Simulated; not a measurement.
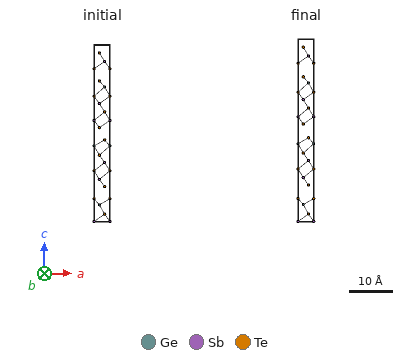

The structure of solid GeSb$_{2}$Te$_{4}$ (set up in R3m) before (left) and after (right) a relaxation, at one scale.

A ball-and-stick model of the conventional cell (3 times the calculation's cell), seen along the b axis. Lengths and directions refer to the drawn axes.

The calculation used an electronic-structure code, DFT r2SCAN, scalar-relativistic, plane waves, PAW. Set-up: plane-wave cutoff 500 eV; k-point mesh 12 × 12 × 12; occupations gaussian; smearing width 0.01 eV; no spin polarisation; cell and atoms relaxed; force threshold 0.005 eV/Å; at most 80 steps.

Question: What changed between the two?

Answer: The run was cut off at its time limit before it had confirmed the relaxation, so the last structure need not be the relaxed one. Over 3 geometry steps the energy falls by 27.3 meV per cell of the calculation. The largest force component goes from 0.28 to 0.11 eV/Å. The pressure goes from −0.61 to −0.06 GPa. The atom that moves furthest relative to the cell is a Te atom (0.13 Å along −c). By element the largest moves are Te 0.13 Å, Ge 0.07 Å, Sb 0.07 Å. Cell: a = b 4.309 → 4.251 Å (−1.4 %), c 41.691 → 43.061 Å (+3.3 %). Volume +0.5 %. Near-neighbour distances that change, for instance: Ge–Te 2.864 → 2.832 Å, Sb–Te 3.018 → 2.997 Å, Sb–Te 3.033 → 3.017 Å, Sb–Te 3.206 → 3.194 Å. The space group stays R3m (No. 160).

The r2SCAN cell relaxation behind this (7 atoms in its input) was stopped at its time limit after 42 min of wall time on 2 threads of Intel Xeon at 2.5 GHz (Skylake/Cascade Lake), with a peak memory of 2.7 GiB. The command was `dft run input.yaml --threads 2 --pin off --max-ram 5120MiB --backend cpu --events-out ev --progress --plain --runs-dir out`. The host was shared, and the program was a development build.
